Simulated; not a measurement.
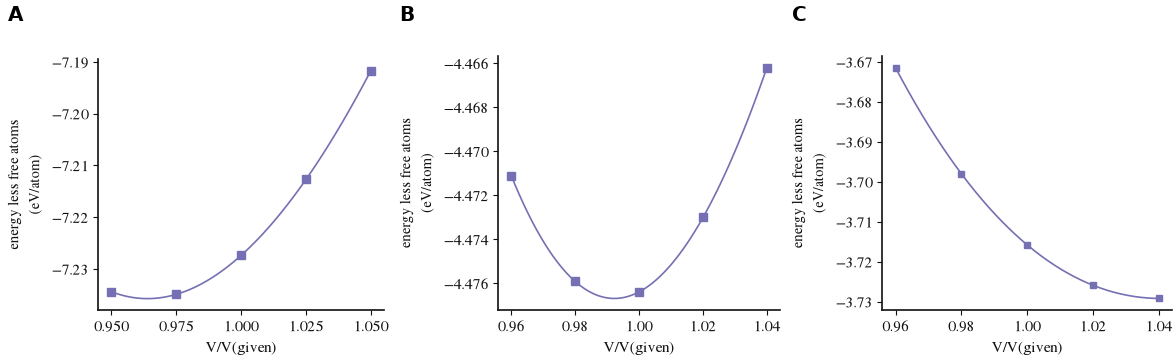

Each panel shows the energy less free atoms against V/V(given) for one of these solids: Pd, Fm-3m (No. 225), 14.7 Å³/atom; ZnO, F-43m (No. 216), 12.4 Å³/atom; Zr, Im-3m (No. 229), 23.7 Å³/atom.

Calculation: periodic Kohn-Sham DFT of a crystal at fixed atoms, scaled to the stated factor times the given cell; pressure positive in compression, energy less spherical unpolarised free atoms. Level: PBE.

### Which panel belongs to which solid?

A is Zr (energy less free atoms from −7.2349 eV/atom to −7.1917 eV/atom, V0 22.86 Å³/atom, B0 88.2 GPa); B is ZnO (energy less free atoms from −4.4764 eV/atom to −4.4662 eV/atom, V0 12.3 Å³/atom, B0 129 GPa); C is Pd (energy less free atoms from −3.7292 eV/atom to −3.6715 eV/atom).

For Pd, limits of the calculation: the volumes run don't bracket the minimum of the energy, so any equilibrium value is extrapolated.

Timing: 15 timed runs behind this needed 5.1 to 24 s of wall time each (median 14 s), on one thread of Arm Neoverse V2 (where recorded). Some hosts were shared, and the program was a development build.
